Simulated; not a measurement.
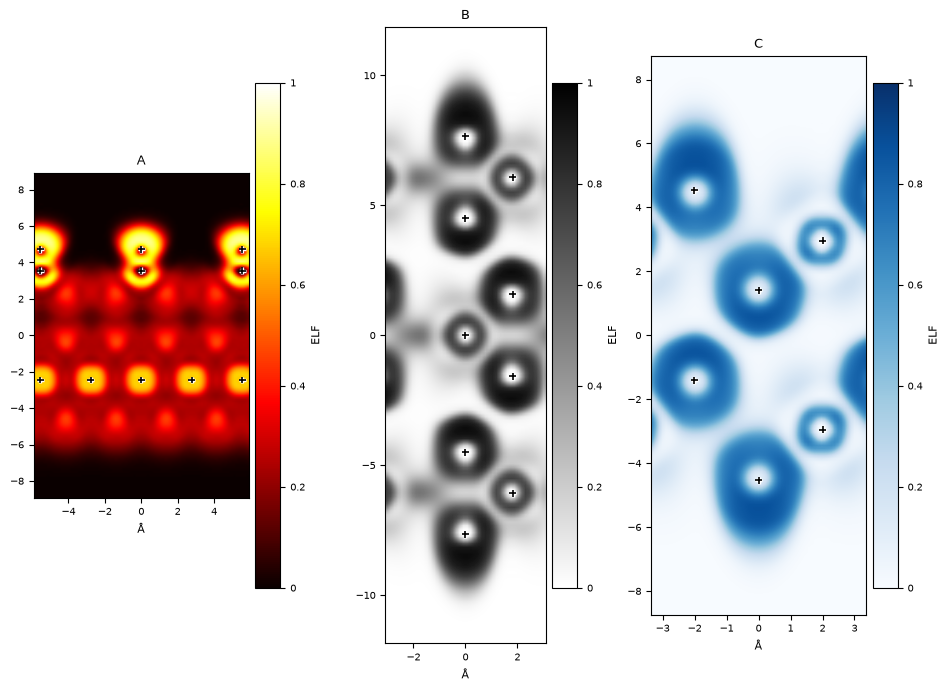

The ELF of 3 systems, each on a plane through atoms (crosses mark nuclei in the plane).

Level of theory: DFT PBE+D3(BJ), scalar-relativistic, plane waves, PAW.

System 1: WS2 (slab), the (110) plane of the calculation cell, a cut from vacuum to vacuum. 

```cif
data_structure
_symmetry_space_group_name_H-M 'P 1'
_symmetry_Int_Tables_number 1
_cell_length_a 3.1560
_cell_length_b 3.1560
_cell_length_c 56.5862
_cell_angle_alpha 90.000
_cell_angle_beta 90.000
_cell_angle_gamma 120.000
_cell_volume 488.12
loop_
_atom_site_label
_atom_site_type_symbol
_atom_site_fract_x
_atom_site_fract_y
_atom_site_fract_z
_atom_site_occupancy
S1 S 0.33333 0.66667 0.36474 1
W1 W 0.66667 0.33333 0.39260 1
S2 S 0.33333 0.66667 0.42043 1
S3 S 0.66667 0.33333 0.47218 1
W2 W 0.33333 0.66667 0.50000 1
S4 S 0.66667 0.33333 0.52782 1
S5 S 0.33333 0.66667 0.57957 1
W3 W 0.66667 0.33333 0.60740 1
S6 S 0.33333 0.66667 0.63526 1
```

System 2: TiSe2 (slab), the (110) plane of the calculation cell, a cut from vacuum to vacuum. Computed without spin polarisation.

```xyz
6
Lattice="3.4788 0.0000 0.0000 -1.7394 3.0127 0.0000 0.0000 0.0000 43.9640" Properties=species:S:1:pos:R:3 pbc="T T T"
Se    1.7394    1.0042   17.4502
Ti    0.0000    0.0000   19.0228
Se    0.0000    2.0085   20.5756
Se    1.7394    1.0042   23.3884
Ti    0.0000    0.0000   24.9412
Se    0.0000    2.0085   26.5138
```

System 3: Pt16CO (slab), the (100) plane of the calculation cell, a cut from vacuum to vacuum. Relaxed with some atoms or directions held in place (force components of up to 0.3 eV/Å remain).

```cif
data_structure
_symmetry_space_group_name_H-M 'P 1'
_symmetry_Int_Tables_number 1
_cell_length_a 5.5559
_cell_length_b 5.5559
_cell_length_c 26.9545
_cell_angle_alpha 90.000
_cell_angle_beta 90.000
_cell_angle_gamma 120.000
_cell_volume 720.56
loop_
_atom_site_label
_atom_site_type_symbol
_atom_site_fract_x
_atom_site_fract_y
_atom_site_fract_z
_atom_site_occupancy
Pt1 Pt 0.33333 0.16667 0.31535 1
Pt2 Pt 0.33333 0.66667 0.31535 1
Pt3 Pt 0.83333 0.16667 0.31535 1
Pt4 Pt 0.83333 0.66667 0.31535 1
Pt5 Pt 0.66667 0.33333 0.39949 1
Pt6 Pt 0.66667 0.83333 0.39949 1
Pt7 Pt 0.16667 0.33333 0.39949 1
Pt8 Pt 0.16667 0.83333 0.39949 1
Pt9 Pt 0.00076 0.49924 0.48346 1
Pt10 Pt 0.00076 0.00152 0.48346 1
Pt11 Pt 0.49848 0.49924 0.48346 1
Pt12 Pt 0.50000 0.00000 0.48484 1
Pt13 Pt 0.33570 0.67141 0.57194 1
Pt14 Pt 0.33570 0.16430 0.57194 1
Pt15 Pt 0.83333 0.66667 0.56701 1
Pt16 Pt 0.82859 0.16430 0.57194 1
C1 C 0.16667 0.33333 0.62180 1
O1 O 0.16667 0.33333 0.66576 1
```

Q: Match each panel to its system.

A: Panel A is system 3, Pt16CO: the plane holds Pt, C and O. C–O (1.18 Å): the ELF peaks at about 0.85 between the atoms. Panel B is system 1, WS2: the plane holds S and W. W–S (2.41 Å): the ELF peaks at about 0.85 in the valence shell of S, 0.8 Å from its nucleus, and is about 0.50 at the midpoint. Panel C is system 2, TiSe2: the plane holds Se and Ti. Ti–Se (2.55 Å): the ELF is about 0.55 at the midpoint.

Run times: 3 timed runs behind this (inputs of 6 to 18 atoms) needed 24 s to 3.2 min of wall time each, on 2 to 4 threads of Arm Neoverse V1 or Arm Neoverse V2. Of these: PBE+D3(BJ) cell relaxation (9 atoms), 60 s on 4 threads; PBE+D3(BJ) relaxation (18 atoms), 3.2 min on 4 threads. Launch command of the longest: `dft run input.yaml --threads 4 --pin off --max-ram 10240MiB --backend cpu --events-out ev --progress --plain --runs-dir out`. Each time covers all that its run computed. The hosts were shared with other jobs. The program was a development build.
